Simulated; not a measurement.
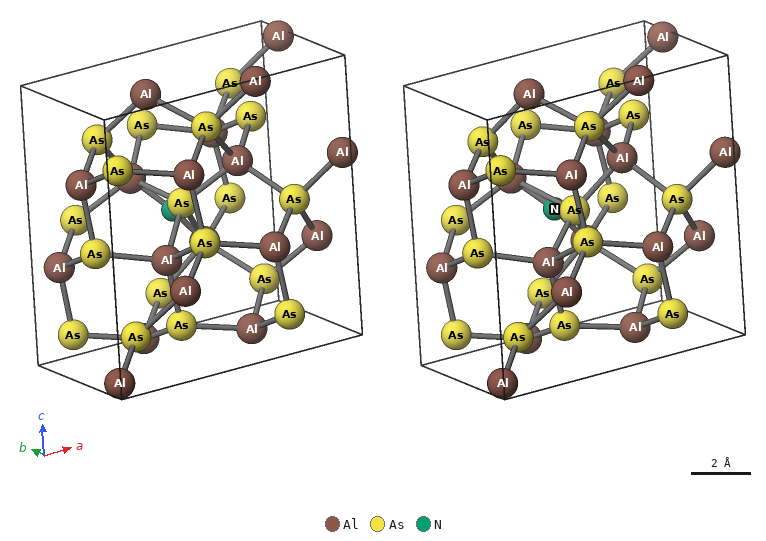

Two geometries of a defect cell of composition Al$_{18}$As$_{18}$N (cell charge −1), drawn at one scale. One is the start of a relaxation, the other its converged end. The picture is a ball-and-stick view of the cell of the calculation (origin shifted), seen slightly off an axis.

Level of theory: DFT PBE, scalar-relativistic, plane waves, PAW. Settings: plane-wave cutoff 420 eV; k-point mesh 2 × 2 × 2; occupations gaussian; smearing width 0.01 eV; mesh shifted by (0.5, 0.5, 0.5); no spin polarisation; atoms relaxed in a fixed cell; force threshold 0.025 eV/Å; at most 45 steps.

Which of the two is the end point?

The left one is the relaxed one. Case: N interstitial, charge -1, atoms relaxed at the host's cell. Over 9 accepted moves (12 points after the start) the energy falls by 0.359 eV per cell of the calculation. Largest force component: 1.4 eV/Å at the start, 0.0052 eV/Å at the end. The line search rejected the trial steps at points 6, 9 of the run, counted from 0. 1 step only repeated the SCF at the same geometry. An As atom moves most: 0.41 Å along [−2 1 2]. By element the largest moves are As 0.41 Å, N 0.17 Å, Al 0.12 Å. The cell doesn't change. Among the contacts that change: Al–As 2.955 → 2.543 Å, Al–As 2.978 → 3.169 Å, As–N 1.824 → 1.903 Å, Al–N 1.866 → 1.796 Å. Bond angles that change, for instance: Al–N–As 107.7° → 85.8°, As–Al–As 96.5° → 109.3°, Al–N–Al 144.7° → 156.2°.

Limits of the set-up: the cell is charged, on a uniform background, and energies carry no finite-size correction.

The PBE relaxation behind this (37 atoms in its input) took 3.2 min of wall time on 4 threads of Intel Xeon 6975P-C (Granite Rapids), with a peak memory of 3.3 GiB. The command was `dft run input.yaml --threads 4 --pin off --max-ram 10240MiB --backend cpu --events-out ev --progress --plain --runs-dir out`. The machine was shared with other jobs. The program was a development build.
